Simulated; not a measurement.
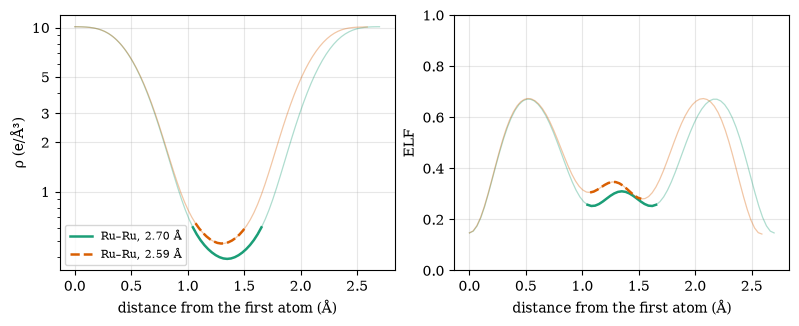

The picture shows: Ru (slab). Valence electron density and ELF along straight lines between neighbouring atoms. Thin, pale parts lie inside the atomic spheres.

Computed without spin polarisation.

Computed with an electronic-structure code, DFT PBE+D3(BJ), scalar-relativistic, plane waves, PAW.

In a PAW calculation such maps are meaningful between the atoms, not at the nuclei.

Input file:

```
crystal:
  lattice:
    - [4.6723712124, 0.0, 0.0]
    - [-2.3361856062, 4.0463921659, 0.0]
    - [0.0, 0.0, 21.2658179923]
  atoms:
    - { symbol: Ru, position: [0.3333333333, 0.3333333333, 0.399702471] }
    - { symbol: Ru, position: [0.6666666667, 0.0, 0.399702471] }
    - { symbol: Ru, position: [0.0, 0.6666666667, 0.399702471] }
    - { symbol: Ru, position: [0.6666666667, 0.6666666667, 0.5] }
    - { symbol: Ru, position: [0.0, 0.3333333333, 0.5] }
    - { symbol: Ru, position: [0.3333333333, 0.0, 0.5] }
    - { symbol: Ru, position: [0.3333333333, 0.3333333333, 0.600297529] }
    - { symbol: Ru, position: [0.6666666667, 0.0, 0.600297529] }
    - { symbol: Ru, position: [0.0, 0.6666666667, 0.600297529] }
basis:
  ecutwfc: 420
kpoints:
  mp_grid: { grid: [6, 6, 1] }
hamiltonian:
  xc: pbe
  dispersion: d3bj
scf:
  occupations: { method: gaussian, width: 0.1 }
output:
  forces: true
  eigenvalues: true
  write_density: true
  write_potential: true
  elf: true
  volumetric_format: npy
relax:
  adjacent_minimum: "off"
  f_tol: 0.03
  max_steps: 70
  constraints: [{ sites: [0, 1, 2] }]
efield:
  axis: 3
  dipole_correction: true
```

Run with:

```sh
dft run input.yaml --threads 2 --pin off --max-ram 5120MiB --backend cpu --events-out ev --progress --plain --runs-dir out
```

The fields are those of the relaxed geometry.

**What can be read from the curves?**

Ru–Ru (2.70 Å): ρ is about 0.39 e/Å³ halfway; the ELF is about 0.30 at the midpoint.
Ru–Ru (2.59 Å): the density is about 0.48 e/Å³ at the midpoint; the ELF is about 0.35 at the midpoint.

A run of the PBE+D3(BJ) relaxation behind this (9 atoms in its input) took 1.8 min (wall time) on 2 threads of Intel Xeon at 2.5 GHz (Skylake/Cascade Lake), with a peak memory of 0.78 GiB. The host was shared, so the time is rough. The program was a development build.
